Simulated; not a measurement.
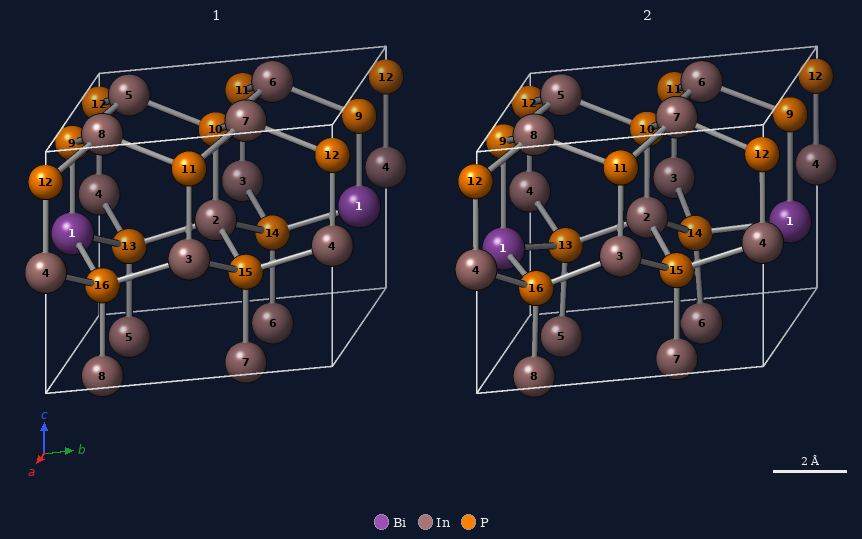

Two geometries of a defect cell of composition In7BiP8 (coarse preliminary run), drawn at one scale. One is the start of a relaxation, the other its converged end. The picture is a ball-and-stick view of the cell of the calculation, reduced to other axes (origin shifted), seen slightly off an axis. Lengths and directions refer to the drawn axes.

Level of theory: DFT PBE, scalar-relativistic, plane waves, PAW. Set-up: plane-wave cutoff 420 eV; k-point mesh 1 × 1 × 1; occupations gaussian; smearing width 0.01 eV; no spin polarisation; atoms relaxed in a fixed cell; force threshold 0.025 eV/Å; at most 45 steps.

> Which one is relaxed?

Structure 2 is the relaxed one. Case: Bi on a In site (b), charge +0, atoms relaxed at the host's cell. The energy falls by 0.425 eV per cell of the calculation in 5 geometry steps. Largest force component: 1 eV/Å at the start, 0.0058 eV/Å at the end. The largest move is that of Bi1, 0.43 Å along −c. By element the largest moves are Bi 0.43 Å, P 0.23 Å, In 0.10 Å. The cell doesn't change. Some distances before and after: Bi1–P9 2.587 → 3.061 Å, Bi1–P13 2.578 → 2.700 Å, In2–P10 2.587 → 2.525 Å, In7–P15 2.587 → 2.532 Å. Among the angles between lasting bonds that change: Bi1–P13–In5 109.6° → 95.6°, P13–In2–P14 109.3° → 97.7°, P9–Bi1–P13 109.6° → 99.7°. The run took 5.7 s on 4 threads of Arm Neoverse V2, on a shared host, peak memory 0.53 GiB.

Limits of the set-up: the periodic images lie only 6.9 Å apart, so the values are limited by the cell's size.
